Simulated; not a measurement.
CdS: band-structure calculation

- system: CdS (P1, 4 atoms in the cell)
- method: DFT, LDA, all-electron LAPW, scalar-relativistic, no spin polarisation

The structure derives from an entry of the Crystallography Open Database. It belongs to a series of runs on one base structure; here: equal xy, yz and zx shear strains of -1 %. Figures and captions count atoms from 1; the log counts them from 0 in places.

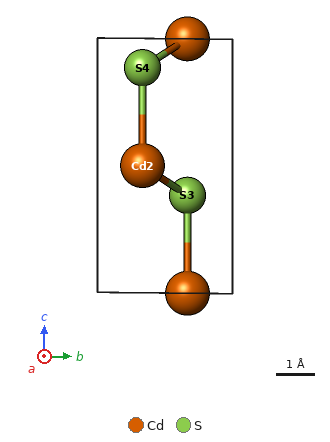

**Figure 1.** The structure as given in the input (ball-and-stick view of the cell of the calculation, along the a axis; atoms are numbered from 1 in the order of the input). An atom can appear more than once, as a periodic image.

### Summary

```tsv
quantity	value
outcome	converged
space group (tolerance 0.01 Å)	P1 (1)
electrons in bands	68
free energy	−325860.8859 eV
Fermi energy	7.843 eV
gap on the k-point mesh	0.92 eV
pressure	−2.69 GPa
largest force (length of the vector)	0.263 eV/Å
hardware	1 thread of Intel Xeon (Granite Rapids), 32 GiB of memory available, shared host
wall time	97 s
peak memory	0.85 GiB
```

### Input file
```yaml
crystal:
  lattice:
    - [4.1347992034, -0.020673996, -0.020673996]
    - [-2.0853038074, 3.5911781477, -0.0075672077]
    - [-0.033745, -0.033745, 6.749]
  atoms:
    - { symbol: Cd, position: [0.3333333333, 0.6666666667, 0.0] }
    - { symbol: Cd, position: [0.6666666667, 0.3333333333, 0.5] }
    - { symbol: S, position: [0.3333333333, 0.6666666667, 0.385] }
    - { symbol: S, position: [0.6666666667, 0.3333333333, 0.885] }
kpoints:
  mp_grid: { grid: [8, 8, 4] }
  band_path:
    path:
      - [0.0, 0.0, 0.0]
      - [0.0, 0.0, 0.5]
      - [-0.5, 0.5, 0.0]
      - [0.0, 0.0, 0.0]
      - [0.0, -0.5, 0.0]
      - [-0.5, 0.0, 0.5]
      - [0.0, 0.0, 0.0]
      - [-0.5, 0.0, 0.0]
      - [0.0, -0.5, 0.5]
    npoints: 5
scf:
  occupations: { method: fermi_dirac, width: 0.02 }
hamiltonian:
  xc: lda
  pseudopotentials: { kind: all_electron, lapw: { basis_error: 0.001 } }
output:
  forces: true
  stress: true
  eigenvalues: true
```

Run as:
```bash
dft run input.yaml --threads 1 --pin off --max-ram 4096MiB --backend cpu --events-out ev --progress --plain --runs-dir out
```

### Output
```
LAPW: plane waves up to 8.185 Å⁻¹, error target 1.0e-3 eV per atom; small_component_spin mean_spin; S in spheres of 1.082 Å, 14 of its electrons in bands, Dirac shells []; Cd in spheres of 1.409 Å, 20 of its electrons in bands, Dirac shells [] (how accurate: hamiltonian.pseudopotentials.lapw.basis_error, Limitations)
Engine: dft, x86_64-unknown-linux-gnu
Pseudopotentials: kind: all_electron
Pseudopotential: Cd, LAPW, valence charge 20, lapw/all_electron/scalar/gaussian/Cd, Koelling and Harmon's equation, gaussian nucleus
Pseudopotential: S, LAPW, valence charge 14, lapw/all_electron/scalar/gaussian/S, Koelling and Harmon's equation, gaussian nucleus
Functional definition: SPW92
  exchange = slater_x
  correlation = pw_c
Crystal: 4 atoms, lattice volume = 99.919 Å³
Basis set: ecut = 255.21864817814338 eV, 937 PW (Γ), exchange–correlation at level 2
Bands: 41, of which v1, the nominal top of the filled ones, is band 34 counted from 1 (33 counted from 0)
Symmetry: 1 space group operations
Space group: P1 (ITA 1), of the structure as read, at distance tolerance 4.6e-5 Å
k-points: 132 of 256 (time reversal used)
Non-local potential: Cd, projectors of the file, none
Non-local potential: S, projectors of the file, none
Initial density: superposition of atomic densities (chi_scale 0.1, normalization cell, long waves kept (reshape's long-wave potential 0.00 eV rms))
Initial wavefunctions: plane waves of lowest kinetic energy (no species holds an atomic orbital)
Functional: x = slater, c = lda
iter 1 solved again at ethr=3.78e-3 eV; its pass at ethr=1.00e-1 eV (dr2=2.57e0 eV) is discarded
SCF iter   1: F=—  HF=-325861.920404 eV  |F-HF|=—  |Δ(HF+E_count)|=         —  Δρ=3.59e-2  dr2=2.58e0  ethr=3.78e-3  ⟨swp⟩=2.0  Hψ=36892  notcnv=0
preconditioner: auto → Resta (q_TF=auto, 2.559 Å⁻¹)  ε∞=4.8  [insulator: Δε(μ)=1.506 eV  Ē_g=11.442 eV  σ=0.020 eV  W_gap=1.00  n_scr=30 (ndim 8)  ℏωp=22.3 eV  f_vac=0.143  D(μ)=0.00/eV (n_scr^D=0)  ε∞_Penn≈4.8]
SCF iter   2: F=—  HF=-325861.012743 eV  |F-HF|=—  |Δ(HF+E_count)|=   9.08e-1  Δρ=1.46e-2  dr2=3.76e-1  ethr=3.78e-3  ⟨swp⟩=3.0  Hψ=16077  notcnv=0
SCF iter   3: F=—  HF=-325860.916358 eV  |F-HF|=—  |Δ(HF+E_count)|=   9.64e-2  Δρ=7.77e-3  dr2=1.05e-1  ethr=5.54e-4  ⟨swp⟩=2.0  Hψ=15747  notcnv=0  defer=1
iter 4 solved again at ethr=9.37e-6 eV; its pass at ethr=1.55e-4 eV (dr2=6.37e-3 eV) is discarded
SCF iter   4: F=—  HF=-325860.889458 eV  |F-HF|=—  |Δ(HF+E_count)|=         —  Δρ=2.26e-3  dr2=6.35e-3  ethr=9.37e-6  ⟨swp⟩=2.0  Hψ=27475  notcnv=0
the basis was enlarged: its passes take 78.3 KiB over the memory plan, 1 of 1 planned eigensolver slots
SCF iter   5: F=—  HF=-325860.885662 eV  |F-HF|=—  |Δ(HF+E_count)|=   3.80e-3  Δρ=6.73e-4  dr2=4.23e-4  ethr=9.34e-6  ⟨swp⟩=2.0  Hψ=15751  notcnv=0
SCF iter   6: F=—  HF=-325860.885855 eV  |F-HF|=—  |Δ(HF+E_count)|=   1.93e-4  Δρ=2.07e-4  dr2=5.64e-5  ethr=6.22e-7  ⟨swp⟩=2.0  Hψ=14838  notcnv=0
SCF iter   7: F=—  HF=-325860.885899 eV  |F-HF|=—  |Δ(HF+E_count)|=   4.41e-5  Δρ=3.81e-5  dr2=2.49e-6  ethr=8.29e-8  ⟨swp⟩=3.0  Hψ=15178  notcnv=0
SCF iter   8: F=—  HF=-325860.885902 eV  |F-HF|=—  |Δ(HF+E_count)|=   2.36e-6  Δρ=1.12e-5  dr2=2.41e-7  ethr=3.66e-9  ⟨swp⟩=3.0  Hψ=15498  notcnv=0
SCF iter   9: F=-325860.885902 eV  HF=-325860.885902 eV  |F-HF|=3.43e-8  |Δ(HF+E_count)|=   8.96e-8  Δρ=2.42e-6  dr2=1.15e-8  ethr=3.55e-10  ⟨swp⟩=3.0  Hψ=15134  notcnv=0
SCF 1 converged in 9 iterations: F = -325860.885902 eV  dr2 = 1.15e-8
```

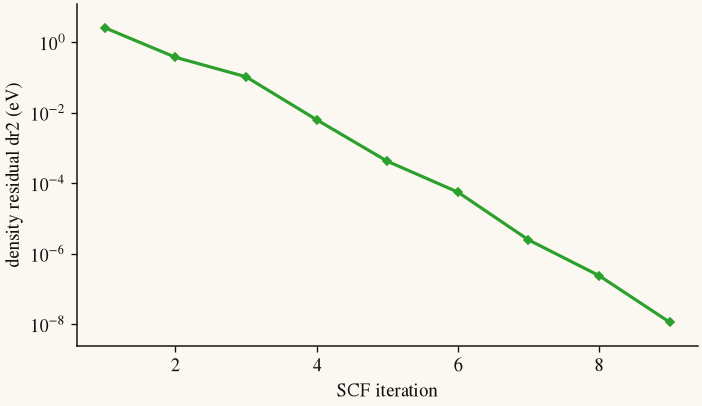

**Figure 2.** Convergence of the self-consistent field: density residual dr2 against the SCF iteration. The residual falls at every step.

```
NSCF: frozen V_eff on 41 k-points
SCF converged after 9 iterations
Free energy (F): -325860.885902 eV
Harris-Foulkes:  -325860.885902 eV  (|F-HF|=3.43e-8)
Internal energy: -325860.885902 eV  (E = F + TS)
E sigma→0 (E₀):  -325860.885902 eV
Fermi energy:    7.843105 eV
--- Per-component energies (eV) ---
  E_band       = -3474.656279
  E_kinetic    = 340314.115625
  E_xc         = -9471.308517
  E_electrostatic = -656703.693010  (all electrons and nuclei)
  E_smearing   = -0.000000  (= −TS)
  E_closure    = 0.000000  (closes the sum)
  E_atoms      = -325846.100533  (free atoms, spherical and without spin; not in F)
  Σ components = -325860.885902   (vs F -325860.885902, Δ=0.00e0)
  Basis errors (estimates in eV, not in F): energy 4.5e-4 per atom: plane waves 4.1e-4 (2.5e-4 summed), levels above the bands 1.5e-137, relativity 2.6e-9, radial functions 3.5e-5, core shells 3.4e-7; eigenvalues (radial functions only) 9.9e-7; not estimated: angular momenta, meshes, grids; target (lapw.basis_error) 1.0e-3; muffin-tin radii S 1.082 Å, Cd 1.409 Å
--- Forces (eV/Å), atoms counted from 1 ---
  atom   1  Cd     0.09150462     0.03726036     0.23839530
  atom   2  Cd    -0.01873204     0.03540958     0.23695458
  atom   3  S      0.03045071    -0.03540091    -0.23646902
  atom   4  S     -0.10322559    -0.03727092    -0.23891278
  max |Σ_I F_I| component: 3.19e-5 eV/Å
--- Stress (GPa, compression-positive) ---
       -2.086284       0.417614       0.247491
        0.417614      -2.091647       0.247353
        0.247491       0.247353      -3.891812
  P = ⅓ Tr σ = -2.6899 GPa (-26.899 kbar)
--- Band table (eV; the first three rows and the last of 132) ---
  k-point 0: bands = ["-196.1651", "-196.1649", "-141.8671", "-141.8668", "-141.8660", "-141.8654", "-141.8578", "-141.8574", "-93.7071", "-93.7071", "-54.8708", "-54.8700", "-54.8678", "-54.8676", "-54.8674", "-54.8669", "-4.9711", "-4.5407", "-0.3735", "-0.3683", "-0.3053", "-0.3010", "-0.2938", "0.0751", "0.0771", "0.1694", "0.1695", "0.5199", "3.0340", "6.6318", "6.6600", "7.3136", "7.3443", "7.3807", "8.3016", "9.8334", "13.6012", "13.6888", "13.9068", "14.6612", "14.6893"]
  k-point 1: bands = ["-196.1651", "-196.1649", "-141.8671", "-141.8668", "-141.8660", "-141.8654", "-141.8578", "-141.8574", "-93.7071", "-93.7071", "-54.8708", "-54.8700", "-54.8678", "-54.8676", "-54.8674", "-54.8669", "-4.9068", "-4.6015", "-0.3664", "-0.3616", "-0.3159", "-0.3128", "-0.2535", "0.0915", "0.0931", "0.1583", "0.1584", "0.2636", "3.6297", "6.2863", "6.7305", "6.7589", "7.2341", "7.2635", "9.2260", "9.9179", "13.3887", "13.6676", "13.7597", "14.1420", "14.3885"]
  k-point 2: bands = ["-196.1651", "-196.1649", "-141.8671", "-141.8668", "-141.8660", "-141.8654", "-141.8578", "-141.8574", "-93.7071", "-93.7071", "-54.8707", "-54.8700", "-54.8677", "-54.8676", "-54.8674", "-54.8669", "-4.7530", "-4.7520", "-0.3492", "-0.3460", "-0.3377", "-0.3355", "-0.0812", "-0.0807", "0.1254", "0.1259", "0.1303", "0.1310", "4.8865", "4.8871", "6.9656", "6.9801", "7.0018", "7.0160", "9.9402", "9.9417", "13.2484", "13.2505", "13.9136", "13.9515", "14.0180"]
  k-point 131: bands = ["-196.1651", "-196.1649", "-141.8671", "-141.8668", "-141.8660", "-141.8654", "-141.8578", "-141.8574", "-93.7071", "-93.7070", "-54.8708", "-54.8700", "-54.8681", "-54.8677", "-54.8676", "-54.8672", "-4.4553", "-4.4522", "-0.2077", "-0.2060", "-0.1527", "-0.1475", "0.0600", "0.0626", "0.1586", "0.1591", "0.5050", "0.5090", "3.0965", "3.1109", "5.9894", "5.9919", "6.0457", "6.0659", "10.6477", "10.6591", "12.4670", "12.4936", "14.9757", "14.9942", "15.7291"]
```

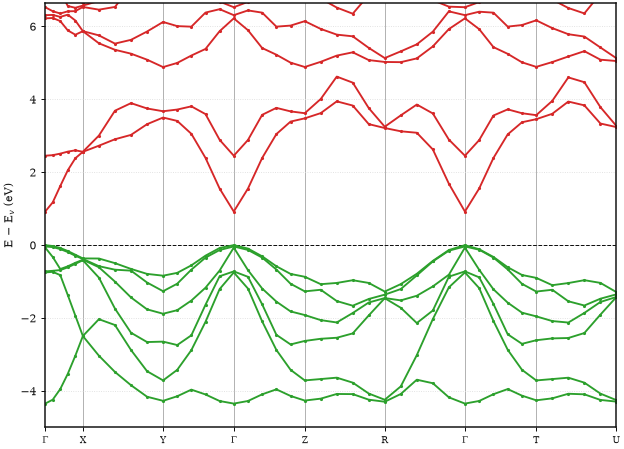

**Figure 3.** Band structure along Γ–X–Y–Γ–Z–R–Γ–T–U, with energies from the valence-band top. There is a gap of 0.92 eV on this path, direct, at Γ.

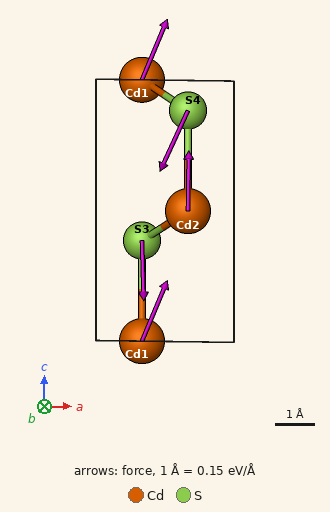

**Figure 4.** Forces on the atoms as pink arrows (ball-and-stick view of the cell of the calculation, along the b axis; atoms are numbered from 1 in the order of the input). The largest act on S4 (0.26 eV/Å); Cd1 (0.26 eV/Å); S3 (0.24 eV/Å); Cd2 (0.24 eV/Å). The geometry is not a stationary point of this energy.
